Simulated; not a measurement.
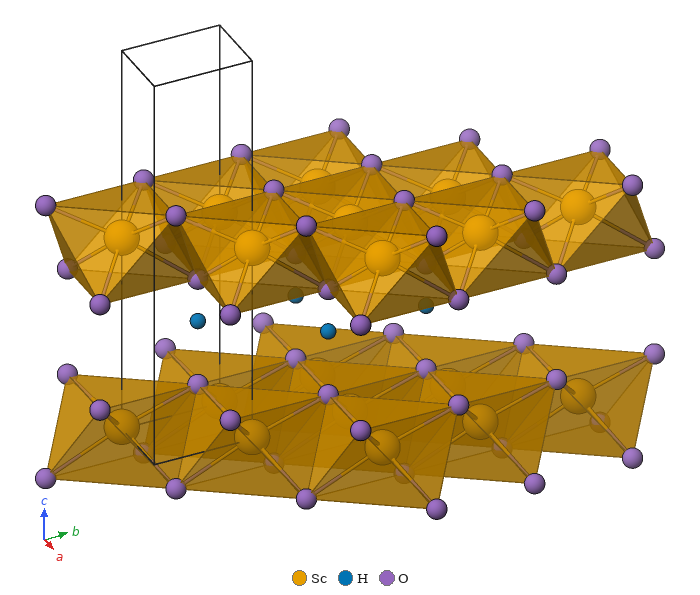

Polyhedra are drawn about Sc (bonds: O–Sc below 2.4 Å); other atoms are plain spheres.

The compound is ScHO₂ (space group P6_3mc, No. 186), taken as coordinates from a relaxation with DFT PBEsol, scalar-relativistic, plane waves, PAW.

What figure surrounds each Sc atom, and what does it share with the other drawn polyhedra?

Sc: ScO6 octahedron, sharing edges with six neighbours.

What is the connectivity of the polyhedra: isolated, groups, chains, layers or framework?

They form layers of edge-sharing octahedra parallel to (001). Their corner atoms also have H as close neighbours (those links are not drawn).

Timing: the PBEsol cell relaxation behind this took 63 s of wall time on 2 threads of Intel Xeon Platinum 8259CL (Skylake/Cascade Lake). Shared host; development build.
